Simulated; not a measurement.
The calculation's input:

```
crystal:
  lattice:
    - [-1.6159957088, 1.6159957088, 1.3114683088]
    - [1.6159957088, -1.6159957088, 1.3114683088]
    - [1.6159957088, 1.6159957088, -1.3114683088]
  atoms:
    - { symbol: Si, position: [0.0, 0.0, 0.0] }
hamiltonian:
  xc: hse06
  pseudopotentials: { kind: paw }
kpoints:
  mp_grid: { grid: [8, 8, 8] }
scf:
  occupations: { method: fermi_dirac, width: 0.05 }
output:
  forces: true
  stress: true
  eigenvalues: true
  write_density: true
  write_potential: true
  elf: true
  volumetric_format: npy
```

Below, planes, directions and counts refer to the conventional cell (a = 3.23 Å, b = 3.23 Å, c = 2.62 Å, α = 90.00°, β = 90.00°, γ = 90.00°).

Space group I4/mmm; a cell that goes back to a database of computed crystals (as listed there, or changed since), not necessarily the ambient phase; computed pressure about 4 GPa in this cell.

Method: Kohn-Sham DFT of a periodic cell, HSE06, built-in PAW.

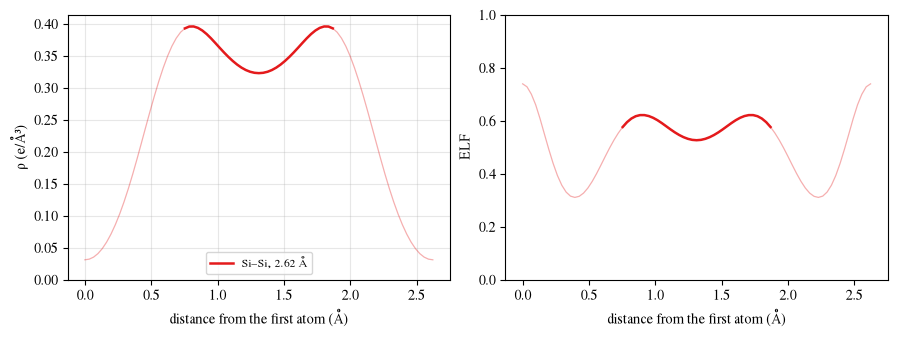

Si. Valence pseudo-density and ELF along straight lines between neighbouring atoms. Thin, pale parts lie inside the atomic spheres.

In a PAW calculation such maps are meaningful between the atoms, not at the nuclei.

What can be read from the curves?

Si–Si (2.62 Å): the density is about 0.32 e/Å³ at the midpoint; the ELF peaks at about 0.60 between the atoms.

Run time: a run of the HSE06 single point behind this took 15 s of wall time on one NVIDIA H100 GPU, with 2 threads of AMD EPYC 7R13 (Zen 3). The host was shared, so the time is rough. The program was a development build.
